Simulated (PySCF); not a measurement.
## Charges calculation, with input and output: RbBr

RbBr (2 atoms in the cell), computed with Kohn-Sham DFT of a periodic cell in Gaussian orbitals, r2SCANh, DZVP-MOLOPT-HYB/GTH-HYB (UZH), no spin polarisation (PySCF 2.14.0).

The structure derives from an entry of the Crystallography Open Database.

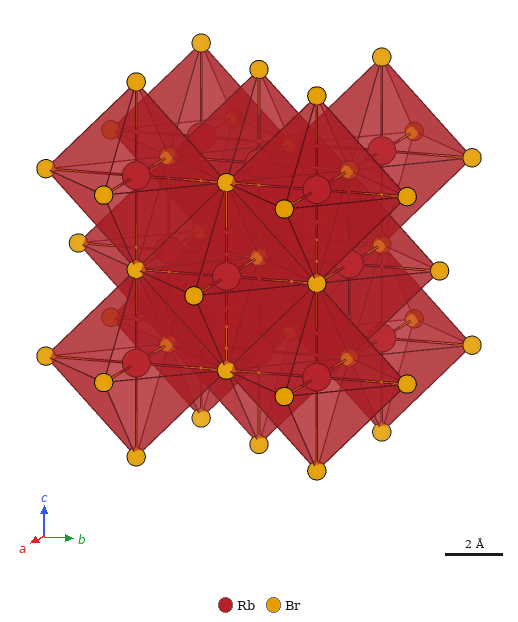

Figure 1. The structure as given in the input (polyhedral view of the cell 4 times as large as that of the calculation, set on its symmetry axes, seen slightly off an axis; polyhedra are completed across the faces of the cell). An atom can appear more than once, as a periodic image.

Summary:

| quantity | value |
| --- | --- |
| outcome | converged |
| space group (tolerance 0.01 Å) | Fm-3m (225) |
| electrons treated | 16 |
| free energy | −1026.0763 eV |
| total energy | −1026.0763 eV |
| Fermi energy | 0.527 eV |
| gap on the k-point mesh | 5.58 eV |
| hardware | 4 threads of AMD EPYC (Zen 3), 16 GiB of memory available, shared host |
| wall time | 36 s (CPU time 2.2 min) |
| peak memory | 0.77 GiB |

Notes:

Points of doubt noted for this run: coarse mesh. The mesh needn't hold the band edges, so the true gap of this method can differ. The k-point mesh may be coarse for a cell of this size, so the results may not be converged.

Input file:
```python
import json
import numpy as np
from pyscf.pbc import gto, scf, dft, df
from pyscf.pbc.tools import pyscf_ase
from ase.spacegroup import crystal

atoms = crystal(['Rb', 'Br'], [[0.0, 0.0, 0.0], [0.5, 0.0, 0.0]],
                spacegroup=225, setting=1, cellpar=[6.854, 6.854, 6.854, 90.0, 90.0, 90.0], primitive_cell=True)  # Fm-3m: Rb 4a, Br 4b
cell = pyscf_ase.cell_from_ase(atoms)
cell.basis = {'Br': 'DZVP-MOLOPT-HYB-GTH-q7', 'Rb': 'DZVP-MOLOPT-HYB-GTH-q9'}
cell.pseudo = {'Br': 'GTH-HYB-q7', 'Rb': 'GTH-HYB-q9'}
cell.ke_cutoff = 204  # hartree
cell.exp_to_discard = 0.02
cell.precision = 1e-08
cell.max_memory = 5040  # MB
cell.verbose = 4
cell.build()

res = {}
kpts = cell.make_kpts([2, 2, 2])
mf = dft.KRKS(cell, kpts, xc='HYB_MGGA_XC_R2SCANH', exxdiv='ewald')
mf = mf.density_fit()
mf.with_df._cderi = 'cderi.h5'  # three-centre integrals saved by an earlier run on this cell, basis and mesh
mf.conv_tol = 1e-07
mf.max_cycle = 60

mf.kernel()
res.update(converged=bool(mf.converged), e_tot=mf.e_tot, nelec=cell.nelectron, nao=cell.nao, mesh=list(map(int, cell.mesh)), a=cell.lattice_vectors().tolist(), coords=cell.atom_coords().tolist(),
           mo_energy=[np.real(x).tolist() for x in mf.mo_energy], mo_occ=[np.real(x).tolist() for x in mf.mo_occ])
res.update(kpts=cell.get_scaled_kpts(kpts).tolist())
res['parts'] = {k: float(np.real(v)) for k, v in mf.scf_summary.items() if np.isscalar(v)}
json.dump(res, open('results.json', 'w'))
if not mf.converged:
    raise SystemExit('SCF not converged')

print('levels (eV)')
for i, kp in enumerate(res['kpts'][:40]):
    print('k %7.4f %7.4f %7.4f  ' % tuple(kp), ' '.join('%.3f' % (x * 27.211386) for x in res['mo_energy'][i][:13]))

# Mulliken populations
dm, s = np.asarray(mf.make_rdm1()), np.asarray(mf.get_ovlp())
sites = cell.aoslice_by_atom()[:, 2:]
tot = np.einsum('kij,kji->i', dm, s).real / len(kpts)
res['mulliken'] = [cell.atom_charge(i) - tot[a0:a1].sum() for i, (a0, a1) in enumerate(sites)]
print('Mulliken charges', np.round(res['mulliken'], 5))
res['meta_lowdin'] = mf.mulliken_meta()[1].tolist()
res['done'] = True
json.dump(res, open('results.json', 'w'))
```

Launched with:
```bash
OMP_NUM_THREADS=4 python -u run.py > log
```

Output:
```
Discarded 0 diffused primitive functions, 0 contracted functions

PySCF version 2.14.0

[INPUT] verbose = 4
[INPUT] num. atoms = 2
[INPUT] num. electrons = 16
[INPUT] charge = 0
[INPUT] spin (= nelec alpha-beta = 2S) = 0
[INPUT] symmetry False subgroup None
[INPUT] Mole.unit = angstrom
[INPUT] Symbol           X                Y                Z      unit          X                Y                Z       unit  Magmom
[INPUT]  1 Rb     0.000000000000   0.000000000000   0.000000000000 AA    0.000000000000   0.000000000000   0.000000000000 Bohr   0.0
[INPUT]  2 Br     3.427000000000   3.427000000000   3.427000000000 AA    6.476091428884   6.476091428884   6.476091428884 Bohr   0.0

nuclear repulsion = -28.3094525910628
number of shells = 6
number of NR pGTOs = 99
number of NR cGTOs = 27
basis = {'Br': 'DZVP-MOLOPT-HYB-GTH-q7', 'Rb': 'DZVP-MOLOPT-HYB-GTH-q9'}
ecp = {}
lattice vectors  a1 [0.000000000, 6.476091429, 6.476091429]
                 a2 [6.476091429, 0.000000000, 6.476091429]
                 a3 [6.476091429, 6.476091429, 0.000000000]
dimension = 3
low_dim_ft_type = None
Cell volume = 543.211
exp_to_discard = 0.02
rcut = 40.82613270738157 (nimgs = [6 6 6])
precision = 1e-08
pseudo = {'Br': 'GTH-HYB-q7', 'Rb': 'GTH-HYB-q9'}
ke_cutoff = 204
    = [61 61 61] mesh (226981 PWs)

******** <class 'pyscf.pbc.dft.krks.KRKS'> ********
method = KRKS
initial guess = minao
damping factor = 0
level_shift factor = 0
DIIS = <class 'pyscf.scf.diis.CDIIS'>
diis_start_cycle = 1
diis_space = 8
diis_damp = 0
SCF conv_tol = 1e-07
SCF conv_tol_grad = None
SCF max_cycles = 60
direct_scf = True
direct_scf_tol = 1e-13

******** PBC SCF flags ********
N kpts = 8
Exchange divergence treatment (exxdiv) = ewald
    madelung (= occupied orbital energy shift) = 0.1769918678751421
    Total energy shift due to Ewald probe charge = -1/2 * Nelec*madelung = -1.415934943
DF object = <pyscf.pbc.df.df.GDF object>
XC functionals = HYB_MGGA_XC_R2SCANH
small_rho_cutoff = 0
radial grids:
    Treutler-Ahlrichs [JCP 102, 346 (1995); DOI:10.1063/1.469408] (M4) radial grids

becke partition: Becke, JCP 88, 2547 (1988); DOI:10.1063/1.454033
pruning grids: <function nwchem_prune>
grids dens level: 3
symmetrized grids: False
atomic radii adjust function: <function treutler_atomic_radii_adjust>
Set gradient conv threshold to 0.000316228

******** <class 'pyscf.pbc.df.rsdf_builder._RSNucBuilder'> ********
mesh = [15 15 15] (3375 PWs)
ke_cutoff = 11.531077273730116
omega = 0.4296958145020467
exclude_d_aux = False
exclude_dd_block = True
j2c_eig_always = False
has_long_range = True
tot grids = 42668
cell vol = 543.211443  sum(weights) = 543.541238
nelec by numeric integration = 16.00084804928411
init E= -37.5897886499468
  HOMO = -0.0778010452429  LUMO = 0.164107918007  gap/eV = 6.58268
nelec by numeric integration = 16.000034859106055
cycle= 1 E= -37.6640969310792  delta_E= -0.0743  |g|= 0.905  |ddm|=  7.2
  HOMO = 0.078388043952  LUMO = 0.237543565041  gap/eV = 4.33084
nelec by numeric integration = 16.000152014059402
cycle= 2 E= -37.6894560350877  delta_E= -0.0254  |g|= 0.578  |ddm|= 4.79
  HOMO = 0.0157101493584  LUMO = 0.225453059711  gap/eV = 5.70740
nelec by numeric integration = 16.000083990424656
cycle= 3 E= -37.7074047391778  delta_E= -0.0179  |g|= 0.0628  |ddm|= 1.68
  HOMO = 0.0194506741001  LUMO = 0.224542247787  gap/eV = 5.58083
nelec by numeric integration = 16.000088232486913
cycle= 4 E= -37.7076087494229  delta_E= -0.000204  |g|= 0.00206  |ddm|= 0.295
  HOMO = 0.0193658507462  LUMO = 0.224403767328  gap/eV = 5.57937
nelec by numeric integration = 16.000088369480487
cycle= 5 E= -37.7076089547778  delta_E= -2.05e-07  |g|= 4.25e-05  |ddm|= 0.00859
  HOMO = 0.0193728885331  LUMO = 0.224408587736  gap/eV = 5.57931
nelec by numeric integration = 16.000088369162825
cycle= 6 E= -37.7076089548647  delta_E= -8.69e-11  |g|= 3.08e-06  |ddm|= 0.000244
  HOMO = 0.0193731866598  LUMO = 0.224408773981  gap/eV = 5.57930
nelec by numeric integration = 16.000088369183242
Extra cycle  E= -37.707608954865  delta_E= -3.06e-13  |g|= 1.56e-06  |ddm|= 1.15e-05
converged SCF energy = -37.707608954865
levels (eV)
k  0.0000  0.0000  0.0000   -25.442 -12.433 -8.493 -8.493 -8.493 0.527 0.527 0.527 6.106 10.020 10.020 10.020 10.852
k -0.0000 -0.0000  0.5000   -25.432 -12.481 -8.499 -8.499 -8.433 -0.476 0.166 0.166 8.658 9.735 12.067 12.067 13.795
k  0.0000  0.5000  0.0000   -25.432 -12.481 -8.499 -8.499 -8.433 -0.476 0.166 0.166 8.658 9.735 12.067 12.067 13.795
k  0.0000  0.5000  0.5000   -25.429 -12.381 -8.679 -8.567 -8.567 0.026 0.360 0.360 7.871 9.105 11.090 11.820 12.330
k  0.5000  0.0000  0.0000   -25.432 -12.481 -8.499 -8.499 -8.433 -0.476 0.166 0.166 8.658 9.735 12.067 12.067 13.795
k  0.5000  0.0000  0.5000   -25.429 -12.381 -8.679 -8.567 -8.567 0.026 0.360 0.360 7.871 9.105 11.090 11.820 12.330
k  0.5000  0.5000  0.0000   -25.429 -12.381 -8.679 -8.567 -8.567 0.026 0.360 0.360 7.871 9.105 11.090 11.820 12.330
k  0.5000  0.5000  0.5000   -25.432 -12.481 -8.499 -8.499 -8.433 -0.476 0.166 0.166 8.657 9.735 12.067 12.067 13.795
Mulliken charges [ 0.73384 -0.73384]
 ** Mulliken pop on meta-lowdin orthogonal AOs **
 ** Mulliken pop  **
pop of  0 Rb 4s           1.99274
pop of  0 Rb 5s           0.17734
pop of  0 Rb 6s           0.00355
pop of  0 Rb 4px          1.91503
pop of  0 Rb 4py          1.92425
pop of  0 Rb 4pz          1.92425
pop of  0 Rb 5px          0.00798
pop of  0 Rb 5py          0.05786
pop of  0 Rb 5pz          0.05786
pop of  0 Rb 4dxy         0.00070
pop of  0 Rb 4dyz         0.00156
pop of  0 Rb 4dz^2        0.00070
pop of  0 Rb 4dxz         0.00156
pop of  0 Rb 4dx2-y2      0.00070
pop of  1 Br 4s           1.92319
pop of  1 Br 5s           0.06836
pop of  1 Br 4px          1.95217
pop of  1 Br 4py          1.95217
pop of  1 Br 4pz          1.95222
pop of  1 Br 5px          0.02340
pop of  1 Br 5py          0.02340
pop of  1 Br 5pz          0.02919
pop of  1 Br 4dxy         0.00259
pop of  1 Br 4dyz         0.00281
pop of  1 Br 4dz^2        0.00084
pop of  1 Br 4dxz         0.00281
pop of  1 Br 4dx2-y2      0.00076
 ** Mulliken atomic charges  **
charge of    0Rb =      0.93392
charge of    1Br =     -0.93392
```
